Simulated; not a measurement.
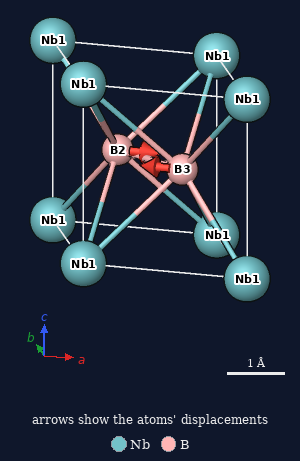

Normal modes of solid NbB$_{2}$, at the zone centre. The optical levels lie at 434 (×2), 494, 565, 815 (×2) cm⁻¹. One mode is drawn. The red arrows give the relative displacements of the atoms. Style: ball-and-stick. Shown: the cell of the calculation, slightly off an axis.

All numbers below come from DFT LDA, scalar-relativistic, plane waves, PAW. Set-up: plane-wave cutoff 420 eV; k-point mesh 18 × 18 × 12; occupations fermi dirac; smearing width 0.15 eV; no spin polarisation.

The frequencies depend somewhat on the k-mesh and the smearing.

> Which of these frequencies is the drawn mode's?

The level at 815 cm⁻¹. This is the E₂g mode (doubly degenerate; one member of the set is drawn), the highest optical level, Raman-active by symmetry. The Nb atoms stay at rest; atoms of one kind move against one another, with no net shift of their sublattice; it stretches short B–B bonds (1.78 Å).

Timing: the LDA phonon run behind this took 45 s of wall time on one thread of Intel Xeon 6975P-C (Granite Rapids), with a peak memory of 1.1 GiB. The host was shared with other jobs. The program was a development build.
